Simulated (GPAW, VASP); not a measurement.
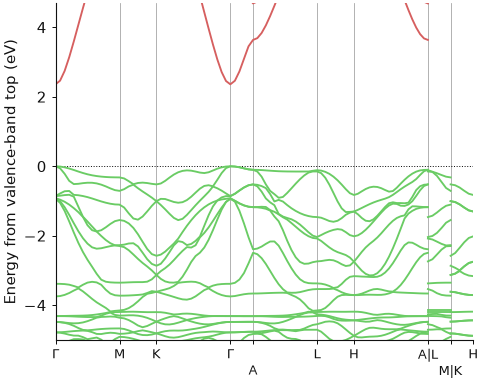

Band structure. Energies are counted from the top of the valence band.

Which of these calculations gave it?
A. MgZn₂O₃, space group P-3m1, 6 atoms in the cell (a = 3.053 Å, c = 7.452 Å (hexagonal axes)); r2SCAN
B. WSe₂, space group P6_3/mmc (No. 194), 6 atoms in the cell (a = 3.280 Å, c = 12.793 Å (hexagonal axes)); PBEsol
C. zincblende GaSb, space group F-43m, 2 atoms in the primitive cell (cubic a = 6.115 Å); TB-mBJ

A. The bands leave a gap. The gap along this path is 2.36 eV and direct: both edges lie at Γ. Two bands meet at the valence-band top at Γ: it is doubly degenerate (spin aside). The direct gaps are 3.74 eV at A and 2.36 eV at Γ. A hexagonal (primitive) lattice: the path Γ–M–K–Γ–A–L–H–A|L–M|K–H runs through the special points of its Brillouin zone.

Method: r2SCAN, GPAW PAW data sets (gpaw-data 1.2.1), no spin polarisation, no spin-orbit coupling, 7×7×3 k mesh, 800 eV cutoff (GPAW 26.7.0).

The PAW data sets were made with another functional. LDA, GGA and most meta-GGA functionals understate gaps. The cell is at −7 GPa in this functional. The cell comes from a database of computed structures, and whether it is the stable form of this composition wasn't checked.

Wall times: r2SCAN band structure in GPAW (6 atoms), 7.7 min on one thread of Arm Neoverse V2. The hosts were shared, so the times are rough.
